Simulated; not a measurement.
Consider CoSn3.

Input file:

```
crystal:
  lattice:
    - [8.48624822, -3.11950966, 0.0]
    - [8.48624822, 3.11950966, 0.0]
    - [0.0, 0.0, 6.24619064]
  atoms:
    - { symbol: Co, position: [0.42016542, 0.42016542, 0.0] }
    - { symbol: Co, position: [0.92016542, 0.92016542, 0.5] }
    - { symbol: Co, position: [0.57983458, 0.57983458, 0.0] }
    - { symbol: Co, position: [0.07983458, 0.07983458, 0.5] }
    - { symbol: Sn, position: [0.83693444, 0.16306556, 0.16257766] }
    - { symbol: Sn, position: [0.33693444, 0.66306556, 0.33742234] }
    - { symbol: Sn, position: [0.66306556, 0.33693444, 0.66257766] }
    - { symbol: Sn, position: [0.16306556, 0.83693444, 0.83742234] }
    - { symbol: Sn, position: [0.02329107, 0.64685299, 0.1909067] }
    - { symbol: Sn, position: [0.52329107, 0.14685299, 0.3090933] }
    - { symbol: Sn, position: [0.14685299, 0.52329107, 0.6909067] }
    - { symbol: Sn, position: [0.64685299, 0.02329107, 0.8090933] }
    - { symbol: Sn, position: [0.35314701, 0.97670893, 0.1909067] }
    - { symbol: Sn, position: [0.85314701, 0.47670893, 0.3090933] }
    - { symbol: Sn, position: [0.47670893, 0.85314701, 0.6909067] }
    - { symbol: Sn, position: [0.97670893, 0.35314701, 0.8090933] }
basis:
  ecutwfc: 420
kpoints:
  mp_grid: { grid: [6, 6, 6] }
hamiltonian:
  xc: pbe
scf:
  occupations: { method: gaussian, width: 0.1 }
output:
  forces: true
  stress: true
  eigenvalues: true
  write_density: true
  write_potential: true
  elf: true
  volumetric_format: npy
relax:
  adjacent_minimum: "off"
  f_tol: 0.01
  max_steps: 80
  cell: { stress_tol: 0.05 }
```

Run with:

```sh
dft run input.yaml --threads 4 --pin off --max-ram 9216MiB --backend cpu --events-out ev --progress --plain --runs-dir out
```

Below, planes, directions and counts refer to the conventional cell (a = 17.08 Å, b = 6.30 Å, c = 6.32 Å, α = 90.00°, β = 90.00°, γ = 90.00°).

The fields are those of the run's last geometry, not of the input's.

Space group Cmce; a structure from a database of computed crystals, not necessarily the ambient phase; computed without spin polarisation.

Theory: DFT PBE, scalar-relativistic, plane waves, PAW.

> What will maps of the valence pseudo-density and electron localisation function show?

Co–Co (2.71 Å): ρ at the midpoint is about 0.27 e/Å³; the ELF is about 0.30 at the midpoint.
Sn–Sn (2.91 Å): ρ at the midpoint is about 0.32 e/Å³; the ELF peaks at about 0.65 between the atoms.
Sn–Sn (3.13 Å): the density is about 0.2 e/Å³ at the midpoint; the ELF is about 0.35 at the midpoint; no shared electron pair shows on this line.

> Does the calculation make it a metal, or give it a gap?

It has no gap at the Fermi level at this level of theory.

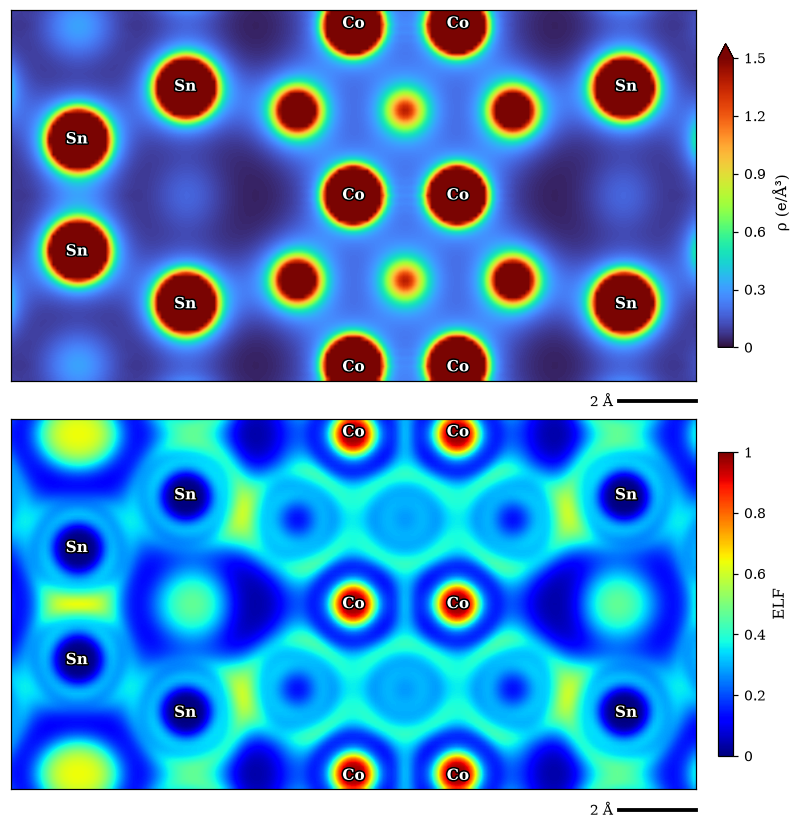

Computed valence pseudo-density and electron localisation function on the (011̄) plane of the conventional cell, in this order. Atoms just off the plane (Sn, 0.6 Å away) can leave unmarked features too.

In a PAW calculation such maps are meaningful between the atoms, not at the nuclei.

Time and hardware: a run of the PBE cell relaxation behind this (16 atoms in its input) needed 5.5 min of wall time on 4 threads of Intel Xeon at 2.7 GHz, with a peak memory of 2.5 GiB. The host was shared with other jobs. The program was a development build.
